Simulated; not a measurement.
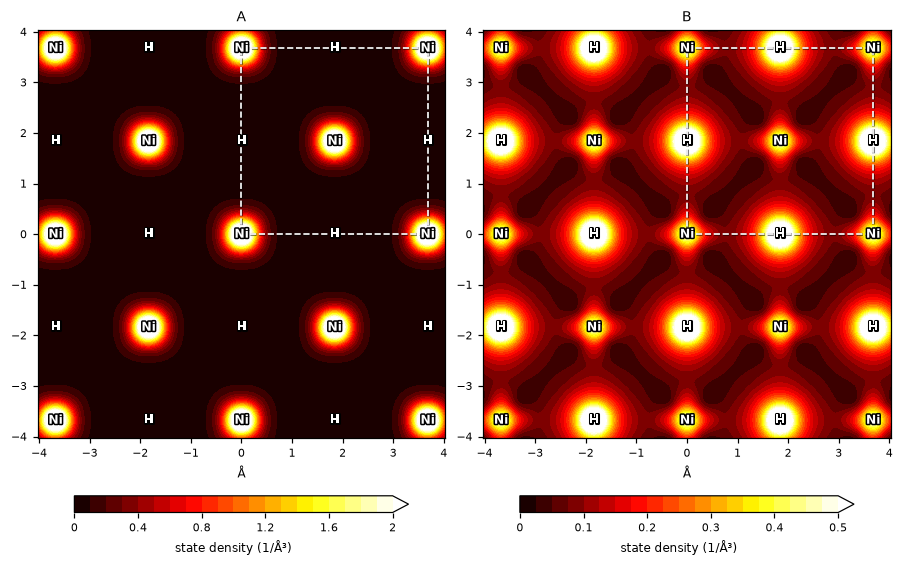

NiH: densities of the states in two energy windows, on the (001) plane of the conventional cell.

Space group Fm-3m; the calculation finds a residual pressure of about 8 GPa at this fixed cell; computed without spin polarisation. The cell comes from a database of computed structures, not from a measurement.

Computed with DFT PBE, scalar-relativistic, plane waves, PAW.

Core electrons are frozen (PAW), so the fields are smoothed inside the atomic spheres.

Question: Match the panels to the energy ranges (zero at the Fermi level): −12.7 to −6.6 eV and −3.4 to −1.7 eV.

Answer: Panel A: −3.4 to −1.7 eV, the middle third of the occupied valence band, mainly Ni 3d (over 95 %).
Panel B: −12.7 to −6.6 eV, a separate group of bands, mainly H 1s (55 %), Ni 3d (25 %) and Ni 4s (20 %).
The characters are Löwdin shares on a minimal set of atomic orbitals.

The run took 2.3 s on 1 thread of Arm Neoverse V1, on a shared host, peak memory 0.28 GiB.
